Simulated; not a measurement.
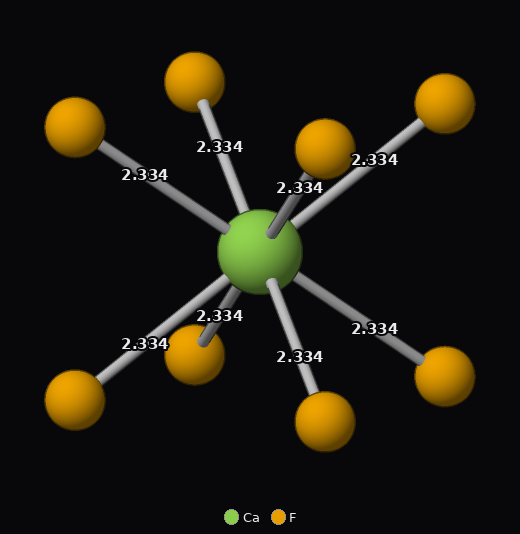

The surroundings of site Ca1 (at 0.000, 0.000, 0.000) in CaF$_{2}$ in space group Fm-3m, with bond lengths in Å.

Origin of the cell: the end point of a relaxation (final pressure about 6 GPa) with DFT PBE, scalar-relativistic, plane waves, PAW.

```
Ca F
1.0
     5.38996    0.00000    0.00000
     0.00000    5.38996    0.00000
     0.00000    0.00000    5.38996
Ca F
4 8
Direct
  0.00000 0.00000 0.00000
  0.00000 0.50000 0.50000
  0.50000 0.00000 0.50000
  0.50000 0.50000 0.00000
  0.25000 0.75000 0.75000
  0.25000 0.25000 0.75000
  0.25000 0.25000 0.25000
  0.25000 0.75000 0.25000
  0.75000 0.75000 0.25000
  0.75000 0.25000 0.25000
  0.75000 0.25000 0.75000
  0.75000 0.75000 0.75000
```

Bond valence s = exp((R0 − d)/b), R0 fitted to published crystal structures with b = 0.37 Å; R0 in Å: Ca2+–F 1.845.

**Calculate the bond-valence sum of Ca1 from the bonds drawn.**

8 × 0.267 = 2.13 v.u., against a formal valence of 2: overbonded (bonds short for this ion) by 0.13.

**And over the whole structure?**

| site | x, y, z | formal valence | bond-valence sum | difference |
| --- | --- | --- | --- | --- |
| Ca1 | 0.000, 0.000, 0.000 | +2 | 2.15 | 0.15 |
| F1 | 0.250, 0.750, 0.750 | −1 | 1.08 | 0.08 |

These sums include all anions within 5 Å. The global instability index (root mean square of the differences over all atoms) is 0.11 v.u.: moderate strain, common in real structures. Cells relaxed with PBE tend to have slightly long bonds, which would lower such sums; a cell held at other lengths needn't follow.

Cost: the PBE cell relaxation behind this (3 atoms in its input) took 13 s on one thread of Intel Xeon Platinum 8259CL (Skylake/Cascade Lake), with a peak memory of 0.36 GiB. Command: `dft run input.yaml --threads 1 --pin off --max-ram 1228MiB --backend cpu --events-out ev --progress --plain --runs-dir out`. The host was shared, so the time is rough. The program was a development build.
